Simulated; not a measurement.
# Wannier-function calculation, with input and output: InSe

System: InSe (P6₃/mmc, 8 atoms in the cell).
Method: maximally localised Wannier functions of r2SCAN bands, plane waves, PAW, no spin polarisation.

The structure derives from an entry of the Crystallography Open Database. The geometry comes from this level: r2scan-rvv10. It belongs to a series of runs on one base structure; here: anion p. Figures and captions count atoms from 1; the log counts them from 0 in places.

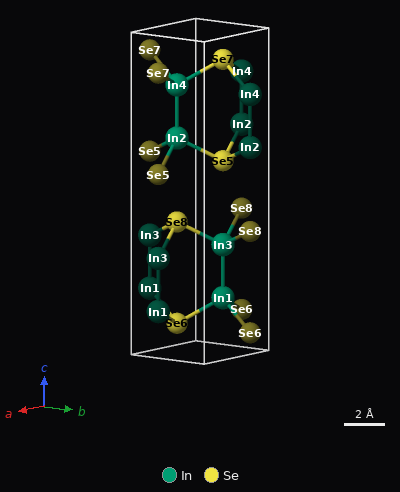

Figure 1. The input geometry (ball-and-stick view of the cell of the calculation, seen at an oblique angle; neighbours outside the cell are drawn fainter; atoms are numbered from 1 in the order of the input).

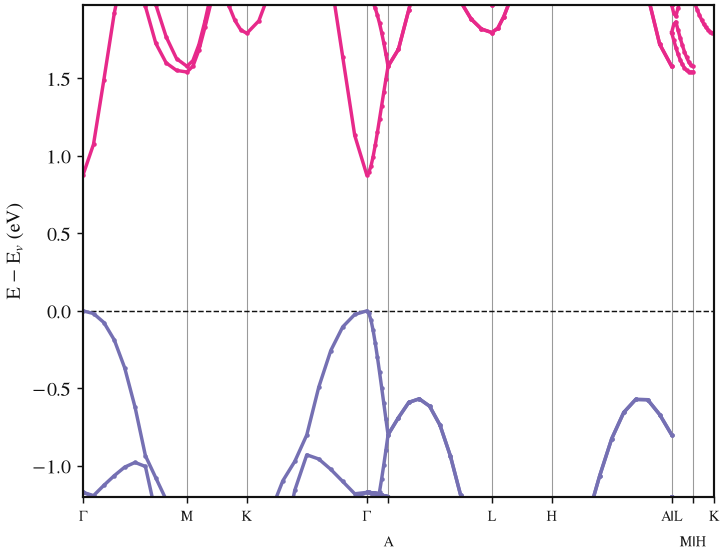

Figure 2. Band structure along Γ–M–K–Γ–A–L–H–A|L–M|H–K, with energies from the valence-band top. There is a gap of 0.88 eV on this path, direct, at Γ.

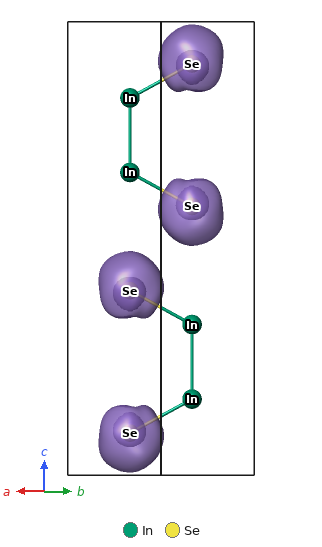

Figure 3. Isosurface of the electron localisation function at 0.7 (purple), seen along [110]. Only the valence region is drawn (cores and ρ < 0.01 e/Å³ removed). Sticks mark near contacts. The outline is the cell set on symmetry axes. Values along some short contacts: In–Se (2.64 Å): the ELF is about 0.55 at the midpoint. In–In (2.79 Å): the ELF is about 0.60 at the midpoint. The fields are those of the smooth PAW valence density.

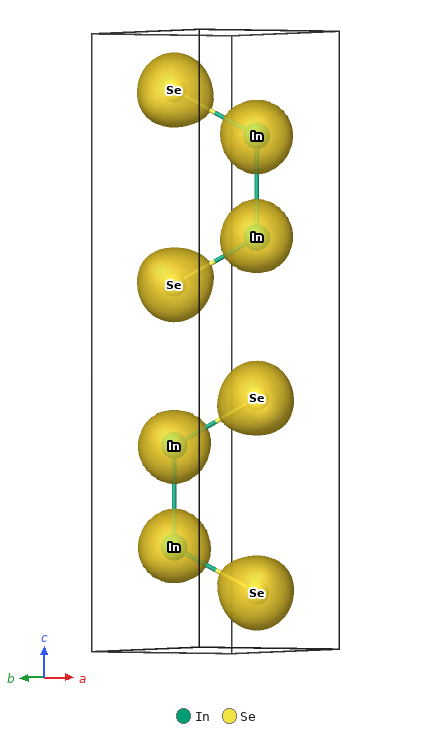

Figure 4. Isosurface of the valence charge density (pseudo) at 0.5 e/Å³ (yellow), seen at an oblique angle. Sticks mark near contacts. The outline is the cell set on symmetry axes. At this value the density breaks into separate islands; it holds about 80 % of the electrons treated as valence (semicore included). It is pinched off along the In–Se (2.64 Å) and In–In (2.79 Å) contacts. On the grid the lowest density along these lines, outside the cores, is 0.39 e/Å³ (In–Se, 2.64 Å) and 0.35 e/Å³ (In–In, 2.79 Å).

These pictures come from the run below.

**The input**
```yaml
crystal:
  lattice:
    - [4.0181119053, 0.0, 0.0]
    - [-2.0090559527, 3.4797869852, 0.0]
    - [0.0, 0.0, 16.9256135378]
  atoms:
    - { symbol: In, position: [0.3333333333, 0.6666666667, 0.1677023332] }
    - { symbol: In, position: [0.6666666667, 0.3333333333, 0.6677023332] }
    - { symbol: In, position: [0.3333333333, 0.6666666667, 0.3322976668] }
    - { symbol: In, position: [0.6666666667, 0.3333333333, 0.8322976668] }
    - { symbol: Se, position: [0.3333333333, 0.6666666667, 0.5927860119] }
    - { symbol: Se, position: [0.6666666667, 0.3333333333, 0.0927860119] }
    - { symbol: Se, position: [0.3333333333, 0.6666666667, 0.9072139881] }
    - { symbol: Se, position: [0.6666666667, 0.3333333333, 0.4072139881] }
kpoints:
  mp_grid: { grid: [6, 6, 2] }
  band_path:
    path:
      - [[0.0, 0.0, 0.0], [0.5, 2.829180953162e-17, 2.54524421968e-19], [0.3333333333333, 0.3333333333333, 5.090488439319e-19], [0.0, 0.0, 0.0], [1.497013350227e-47, 1.113636255306e-36, 0.5], [0.5, 2.830263917618e-17, 0.5], [0.3333333333333, 0.3333333333333, 0.5], [1.497013350227e-47, 1.113636255306e-36, 0.5]]
      - [[0.5, 2.830263917618e-17, 0.5], [0.5, 2.829180953162e-17, 2.54524421968e-19]]
      - [[0.3333333333333, 0.3333333333333, 0.5], [0.3333333333333, 0.3333333333333, 5.090488439319e-19]]
    npoints: 10
hamiltonian:
  xc: r2scan
scf:
  occupations: { method: fixed }
  n_extra_bands: 6
output:
  forces: false
  stress: false
  eigenvalues: true
  wannier:
    kmesh: [6, 6, 2]
    projections: [{ species: Se, l: p, shell: 4 }]
    minimise: true
    write_hr: true
    conv_tol: 1.0e-08
    max_iter: 3000
  write_density: true
  write_potential: true
  elf: true
  volumetric_format: npy
```

**File wannier.win**
```
! dft wannier90 interface
! projections by site (counted from 0) and shell: 4 4P, 5 4P, 6 4P, 7 4P
! states of the run's bands (counted from 1): 47-58
! their least projectability: 0.3006
num_bands = 12
num_wann  = 12
num_iter  = 2000
conv_tol = 1e-8
conv_window = 5
guiding_centres = true
write_hr = true

begin unit_cell_cart
Ang
        4.018111905277776   2.8867310417502406e-11                      0.0
      -2.0090559526638883       3.4797869852048127                      0.0
                      0.0                      0.0            16.9256135378
end unit_cell_cart

begin atoms_frac
In        0.3333333333333333       0.6666666666666666             0.1677023332
In        0.6666666666666666       0.3333333333333333             0.6677023332
In        0.3333333333333333       0.6666666666666666             0.3322976668
In        0.6666666666666666       0.3333333333333333             0.8322976668
Se        0.3333333333333333       0.6666666666666666             0.5927860119
Se        0.6666666666666666       0.3333333333333333             0.0927860119
Se        0.3333333333333333       0.6666666666666666             0.9072139881
Se        0.6666666666666666       0.3333333333333333             0.4072139881
end atoms_frac

mp_grid = 6 6 2
```

Launched with:
```bash
dft run input.yaml --threads 4 --pin off --max-ram 5529MiB --backend cpu --events-out ev --progress --plain --runs-dir out
```

**Log**
```
scf.n_extra_bands = 6 over 58 filled bands (N_el = 116.0): the run solves 64 bands
Engine: dft, aarch64-unknown-linux-gnu
Pseudopotentials: kind: paw
Pseudopotential: In, paw, valence charge 13, recommended cutoff 500 eV (meta_gga), In.paw
Pseudopotential: Se, paw, valence charge 16, recommended cutoff 500 eV (meta_gga), Se.paw
Functional definition: r2SCAN
  parameter k0 = 0.174
  parameter k1 = 0.065
  parameter a1 = 4.9479
  exchange = r2scan_x(k0 = k0, k1 = k1, a1 = a1)
  correlation = r2scan_c
Crystal: 8 atoms, lattice volume = 236.657 Å³
Basis set: ecut = 500 eV, 6067 PW (Γ), exchange–correlation on 120×120×500 points (64 copies of the dense FFT grid, shifted against one another)
Bands: 64, of which v1, the nominal top of the filled ones, is band 58 counted from 1 (57 counted from 0)
Symmetry: 24 space group operations
Space group: P63/mmc (ITA 194), of the structure as read, at distance tolerance 6.2e-5 Å
k-points: 14 of 72
Non-local potential: In, projectors of the file, l = 0: 2, l = 1: 2, l = 2: 2, l = 3: 2
Non-local potential: Se, projectors of the file, l = 0: 2, l = 1: 2, l = 2: 3, l = 3: 1
PAW form: soft (Blöchl's): semilocal exchange-correlation on the pseudo side does not see the compensation charge
PAW frozen core: In, regenerated for the run's functional (the file was generated under x = pbe(κ = 0.804, μ = 0.2195149727645171), c = pbe(β = 0.06672455060314922))
PAW frozen core: Se, regenerated for the run's functional (the file was generated under x = pbe(κ = 0.804, μ = 0.2195149727645171), c = pbe(β = 0.06672455060314922))
PAW one-centre angular grid: In, 590 points (default); XC on 289 of its mesh's 2783 points in the sphere
PAW one-centre angular grid: Se, 590 points (default); XC on 160 Gauss nodes
Initial density: superposition of atomic densities (neutral atoms: chi_scale 0, normalization atom), corrected by the library's trained network
Initial wavefunctions: pseudopotential atomic-orbital guess
Functional: x = r2scan, c = r2scan; τ floored in thin density (d = 2e-4 eV/Å³)
SCF iter   1: F=—  HF=-44365.174154 eV  |F-HF|=—  |Δ(HF+E_count)|=         —  Δρ=5.80e-3  dr2=6.59e-2  dr2_τ=3.13e-2  ethr=1.77e-3  ⟨swp⟩=5.0  Hψ=3182  notcnv=0  defer=45
preconditioner: auto → Resta (q_TF=auto, 2.423 Å⁻¹)  ε∞=3.4  [insulator: Δε(μ)=0.858 eV  Ē_g=13.511 eV  n_scr=66 (ndim 8)  ℏωp=21.0 eV  f_vac=0.094  ε∞_Penn≈3.4]
SCF iter   2: F=—  HF=-44365.200094 eV  |F-HF|=—  |Δ(HF+E_count)|=   2.59e-2  Δρ=2.55e-3  dr2=1.16e-2  dr2_τ=4.37e-4  ethr=5.68e-5  ⟨swp⟩=2.9  Hψ=1718  notcnv=0  defer=56
SCF iter   3: F=—  HF=-44365.200288 eV  |F-HF|=—  |Δ(HF+E_count)|=   1.94e-4  Δρ=6.51e-4  dr2=9.87e-4  dr2_τ=3.12e-5  ethr=1.00e-5  ⟨swp⟩=2.6  Hψ=1431  notcnv=0  defer=56
SCF iter   4: F=—  HF=-44365.200439 eV  |F-HF|=—  |Δ(HF+E_count)|=   1.51e-4  Δρ=1.90e-4  dr2=9.71e-5  dr2_τ=3.15e-6  ethr=8.51e-7  ⟨swp⟩=2.8  Hψ=1696  notcnv=0  defer=56
SCF iter   5: F=—  HF=-44365.200503 eV  |F-HF|=—  |Δ(HF+E_count)|=   6.34e-5  Δρ=5.37e-5  dr2=1.16e-5  dr2_τ=2.29e-7  ethr=8.37e-8  ⟨swp⟩=2.2  Hψ=1548  notcnv=0  defer=31
SCF iter   6: F=—  HF=-44365.200506 eV  |F-HF|=—  |Δ(HF+E_count)|=   3.76e-6  Δρ=1.71e-5  dr2=1.52e-6  dr2_τ=2.62e-8  ethr=1.00e-8  ⟨swp⟩=2.7  Hψ=1357  notcnv=0  defer=33
SCF iter   7: F=-44365.200507 eV  HF=-44365.200507 eV  |F-HF|=5.88e-8  |Δ(HF+E_count)|=   5.50e-7  Δρ=5.39e-6  dr2=9.84e-8  dr2_τ=6.07e-9  ethr=8.62e-11  ⟨swp⟩=8.7  Hψ=3643  notcnv=0
SCF 1 converged in 7 iterations: F = -44365.200507 eV  dr2 = 9.84e-8
  greatest PAW one-centre occupation: 1.000 electrons in one spin orbital (limit 2), on the Se atom at site 6 (counted from 0), in its partial waves of l = 2
NSCF: frozen V_eff on 93 k-points
NSCF: frozen V_eff on 18 k-points
the Wannier pass solved 18 of the 72 points of its mesh, and has the states at the others by symmetry: states obtained by the crystal's operations at points that were solved too leave a residual of 4.26e-13 eV (read by the count's bands and the next), within 8.33e-6 eV
SCF converged after 7 iterations
Free energy (F): -44365.200507 eV
Harris-Foulkes:  -44365.200507 eV  (|F-HF|=5.88e-8)
Internal energy: -44365.200507 eV  (E = F + TS)
E sigma→0 (E₀):  -44365.200507 eV
Fermi energy:    6.870662 eV
--- Per-component energies (eV) ---
  E_band       = -1926.343340
  E_kinetic    = 1446.030145
  E_local      = -15943.383214  (includes V_loc(G=0)·N_el)
  E_nonlocal   = -909.731932
  E_hartree    = 7352.312067
  E_xc         = -1195.877443
  E_vxc        = -848.204043  (∫ρ·V_xc dr)
  E_paw        = -24439.373826  (= ΣΔE_a)
  E_vpaw       = -426.022774  (= ΣTr[D̂ρ^β])
  E_aug_tail   = -0.000807  (compensation charges beyond the density's cutoff)
  E_vtau       = 50.350369  (kinetic-family band-sum trace: ∫τ·v_τ [+ j·A + Jᵃ·Aᵃ] dr)
  E_ewald      = -10671.978599
  E_core_change = -3.196898  (= ΣΔE_core)
  E_smearing   = -0.000000  (= −TS)
  E_closure    = 0.000000  (closes the sum)
  Σ components = -44365.200507   (vs F -44365.200507, Δ=0.00e0)
--- Band table (eV; the first three rows and the last of 14) ---
  k-point 0: bands = ["-41.3207", "-41.3207", "-41.3207", "-41.3207", "-41.3207", "-41.3207", "-41.3207", "-41.3207", "-41.2924", "-41.2924", "-41.2924", "-41.2924", "-41.2922", "-41.2922", "-41.2922", "-41.2922", "-41.2808", "-41.2808", "-41.2808", "-41.2808", "-8.4550", "-8.4546", "-8.2579", "-8.2579", "-8.2576", "-8.2576", "-8.1688", "-8.1688", "-8.1686", "-8.1686", "-8.1538", "-8.1538", "-8.1537", "-8.1537", "-7.9609", "-7.9609", "-7.9607", "-7.9607", "-7.9569", "-7.9500", "-7.0846", "-6.9275", "-6.8478", "-6.6815", "0.4537", "0.7880", "2.6096", "3.5139", "5.4325", "5.4511", "5.4511", "5.5282", "5.5282", "5.6188", "5.6188", "5.6997", "5.6997", "6.8707", "7.7494", "8.9049", "9.4613", "9.4999", "11.4620", "11.4620"]
  k-point 1: bands = ["-41.3207", "-41.3207", "-41.3207", "-41.3207", "-41.3207", "-41.3207", "-41.3207", "-41.3207", "-41.2924", "-41.2924", "-41.2924", "-41.2924", "-41.2922", "-41.2922", "-41.2922", "-41.2922", "-41.2808", "-41.2808", "-41.2808", "-41.2808", "-8.4548", "-8.4548", "-8.2577", "-8.2577", "-8.2577", "-8.2577", "-8.1687", "-8.1687", "-8.1687", "-8.1687", "-8.1537", "-8.1537", "-8.1537", "-8.1537", "-7.9608", "-7.9608", "-7.9608", "-7.9608", "-7.9535", "-7.9535", "-7.0302", "-7.0302", "-6.7405", "-6.7405", "0.6018", "0.6018", "3.0278", "3.0278", "5.4809", "5.4809", "5.4809", "5.4809", "5.6679", "5.6679", "5.6679", "5.6679", "6.0715", "6.0715", "8.4486", "8.4486", "9.4805", "9.4805", "11.5199", "11.5199"]
  k-point 2: bands = ["-41.3207", "-41.3207", "-41.3207", "-41.3207", "-41.3207", "-41.3207", "-41.3206", "-41.3206", "-41.2924", "-41.2924", "-41.2924", "-41.2924", "-41.2923", "-41.2923", "-41.2922", "-41.2922", "-41.2808", "-41.2808", "-41.2807", "-41.2807", "-8.4623", "-8.4614", "-8.3450", "-8.3372", "-8.2844", "-8.2743", "-8.2537", "-8.2534", "-8.1609", "-8.1609", "-8.1492", "-8.1491", "-8.1399", "-8.1398", "-8.0065", "-8.0038", "-7.9633", "-7.9631", "-7.8718", "-7.8713", "-6.7872", "-6.6509", "-6.5726", "-6.4256", "0.6417", "0.8605", "2.7113", "2.9978", "4.1565", "4.2785", "4.4266", "5.0367", "5.1134", "5.2230", "5.3197", "5.4397", "5.8274", "6.6316", "8.9160", "9.3917", "9.8869", "10.1869", "10.8821", "11.1221"]
  k-point 13: bands = ["-41.3205", "-41.3205", "-41.3205", "-41.3205", "-41.3205", "-41.3205", "-41.3205", "-41.3205", "-41.2925", "-41.2925", "-41.2924", "-41.2924", "-41.2924", "-41.2924", "-41.2922", "-41.2922", "-41.2806", "-41.2806", "-41.2806", "-41.2806", "-8.5932", "-8.5932", "-8.4951", "-8.4951", "-8.3864", "-8.3864", "-8.2758", "-8.2758", "-8.1541", "-8.1541", "-8.1133", "-8.1133", "-8.1035", "-8.1035", "-7.9987", "-7.9987", "-7.9966", "-7.9966", "-7.7855", "-7.7855", "-5.5828", "-5.5828", "-5.5102", "-5.5102", "0.5454", "0.5454", "1.3545", "1.3545", "2.7998", "2.7998", "3.2329", "3.2329", "4.2549", "4.2549", "4.4738", "4.4738", "5.2425", "5.2425", "8.8888", "8.8888", "9.6095", "9.6095", "10.6856", "10.6856"]
Wannier search: line search 1 of at most 3000: gauge-dependent spread (as the search counts it) 6.1478877 Å², largest recent change 5.4e-1 Å² and fall left 2.4e-2 Å² against conv_tol 1.0e-8 Å², 0 stops escaped
```

**File rho_z.tsv**
```
# z_ang	rho[e/angstrom^3]
# format = dft-planar-average/11
# lattice	4.018111905	0.000000000	0.000000000
# lattice	-2.009055953	3.479786985	0.000000000
# lattice	0.000000000	0.000000000	16.925613538
# sites	8
# site	49	-0.000000000	2.319857990	2.838464881
# site	49	2.009055953	1.159928995	11.301271650
# site	49	-0.000000000	2.319857990	5.624341888
# site	49	2.009055953	1.159928995	14.087148657
# site	34	-0.000000000	2.319857990	10.033266948
# site	34	2.009055953	1.159928995	1.570460179
# site	34	-0.000000000	2.319857990	15.355153359
# site	34	2.009055953	1.159928995	6.892346590
0.000000	3.642578e-2
0.135405	3.933291e-2
0.270810	4.838845e-2
0.406215	6.452273e-2
0.541620	8.916889e-2
0.677025	1.234147e-1
0.812429	1.703645e-1
0.947834	2.475344e-1
1.083239	3.914660e-1
1.218644	6.526139e-1
1.354049	1.029187e0
1.489454	1.361832e0
1.624859	1.412661e0
1.760264	1.151799e0
1.895669	8.023117e-1
2.031074	5.653079e-1
2.166479	4.827898e-1
2.301883	5.176843e-1
2.437288	6.250593e-1
2.572693	7.562054e-1
2.708098	8.588588e-1
2.843503	8.844706e-1
2.978908	8.124228e-1
3.114313	6.651951e-1
3.249718	4.906657e-1
3.385123	3.336902e-1
3.520528	2.191895e-1
3.655933	1.497995e-1
3.791337	1.130628e-1
3.926742	9.430535e-2
4.062147	8.490223e-2
4.197552	8.139677e-2
4.332957	8.252905e-2
4.468362	8.872324e-2
4.603767	1.021433e-1
4.739172	1.283592e-1
4.874577	1.794262e-1
5.009982	2.704821e-1
5.145387	4.078812e-1
5.280791	5.781810e-1
5.416196	7.454610e-1
5.551601	8.601755e-1
5.687006	8.835926e-1
5.822411	8.144053e-1
5.957816	6.908869e-1
6.093221	5.652173e-1
6.228626	4.883731e-1
6.364031	5.065026e-1
6.499436	6.638622e-1
6.634841	9.718888e-1
6.770245	1.310407e0
6.905650	1.432135e0
7.041055	1.217178e0
7.176460	8.321146e-1
7.311865	5.048339e-1
7.447270	3.080416e-1
7.582675	2.033615e-1
7.718080	1.446471e-1
7.853485	1.050864e-1
7.988890	7.566814e-2
8.124294	5.550264e-2
8.259699	4.304012e-2
8.395104	3.714922e-2
8.530509	3.714922e-2
8.665914	4.304012e-2
8.801319	5.550264e-2
8.936724	7.566814e-2
9.072129	1.050864e-1
9.207534	1.446471e-1
9.342939	2.033615e-1
9.478344	3.080416e-1
9.613748	5.048339e-1
9.749153	8.321146e-1
9.884558	1.217178e0
10.019963	1.432135e0
10.155368	1.310407e0
10.290773	9.718888e-1
10.426178	6.638622e-1
10.561583	5.065026e-1
10.696988	4.883731e-1
10.832393	5.652173e-1
10.967798	6.908869e-1
11.103202	8.144053e-1
11.238607	8.835926e-1
11.374012	8.601755e-1
11.509417	7.454610e-1
11.644822	5.781810e-1
11.780227	4.078812e-1
11.915632	2.704821e-1
12.051037	1.794262e-1
12.186442	1.283592e-1
12.321847	1.021433e-1
12.457252	8.872324e-2
12.592656	8.252905e-2
12.728061	8.139677e-2
12.863466	8.490223e-2
12.998871	9.430535e-2
13.134276	1.130628e-1
13.269681	1.497995e-1
13.405086	2.191895e-1
13.540491	3.336902e-1
13.675896	4.906657e-1
13.811301	6.651951e-1
13.946706	8.124228e-1
14.082110	8.844706e-1
14.217515	8.588588e-1
14.352920	7.562054e-1
14.488325	6.250593e-1
14.623730	5.176843e-1
14.759135	4.827898e-1
14.894540	5.653079e-1
15.029945	8.023117e-1
15.165350	1.151799e0
15.300755	1.412661e0
15.436160	1.361832e0
15.571564	1.029187e0
15.706969	6.526139e-1
15.842374	3.914660e-1
15.977779	2.475344e-1
16.113184	1.703645e-1
16.248589	1.234147e-1
16.383994	8.916889e-2
16.519399	6.452273e-2
16.654804	4.838845e-2
16.790209	3.933291e-2
```

**Key numbers**

| quantity | value |
| --- | --- |
| outcome | converged |
| space group (tolerance 0.01 Å) | P6₃/mmc (194) |
| electrons treated | 116 |
| free energy | −44365.2005 eV |
| total spread of the Wannier functions | 52.120 Å² |
| Fermi energy | 6.871 eV |
| gap on the k-point mesh | 0.88 eV |
| hardware | 4 threads of Arm Neoverse V1, 24 GiB of memory available, shared host |
| wall time | 35 s (CPU time 2.3 min) |
| peak memory | 1.6 GiB |
